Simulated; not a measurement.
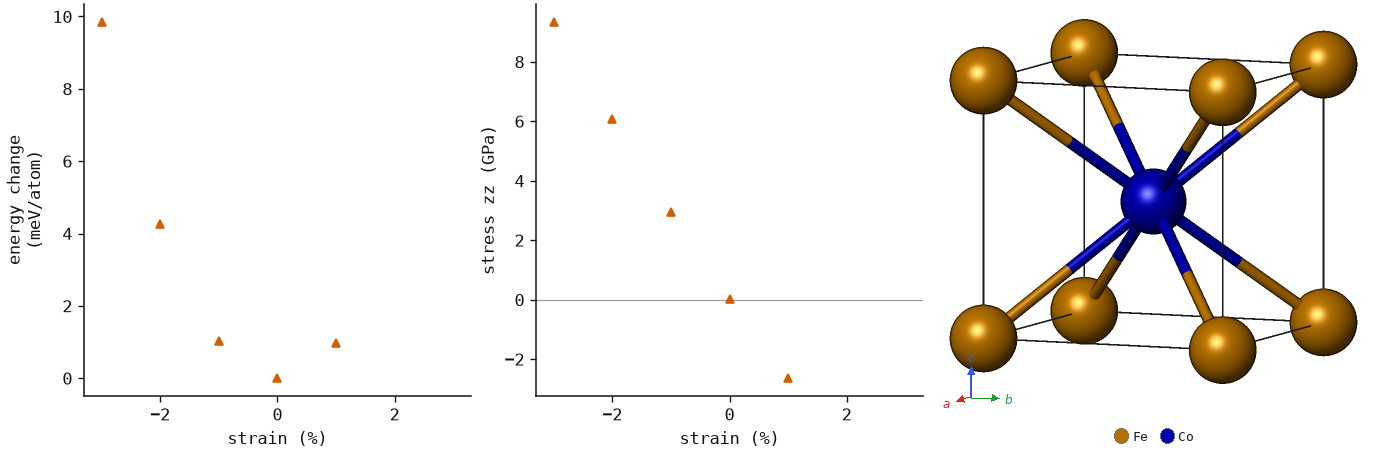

The plot gives the computed energy change and stress zz against strain for FeCo, space group Pm-3m (No. 221). The cell is drawn beside the plot.

Cell as given: a = 2.845 Å, b = 2.845 Å, c = 2.845 Å, α = 90.00°, β = 90.00°, γ = 90.00°; 2 atoms.

Calculation: energy, stress and cell of a relaxed crystal along a series of strains, atoms and what the cell freedom names relaxed within the symmetry; stress is positive in compression; plane waves with PAW datasets, Γ-centred k mesh; energies extrapolated to zero smearing. Level: PBE, collinear spin. The state reached is ferromagnetic.

wave cutoff 420 eV; k mesh 14×14×14; occupations Gaussian; smearing width 0.1 eV; strain kind stretch along c with a and b held; cell freedom cell held, only c stretched.

The points at strain 2 % and 3 % are left out of the plot. What values does the calculation give there?

| strain (%) | energy change (meV/atom) | stress zz (GPa) |
| --- | --- | --- |
| 2 | 3.68 | −5.00 |
| 3 | 8.05 | −7.25 |

Timing: 7 timed runs behind this (PBE single point; inputs of 2 atoms) took 21 to 52 s of wall time each (median 50 s), on one thread (processor not recorded). Launch command: `dft run input.yaml --threads 1 --pin off --max-ram 1331MiB --backend cpu --events-out ev --progress --plain --runs-dir out`. The program was a development build.
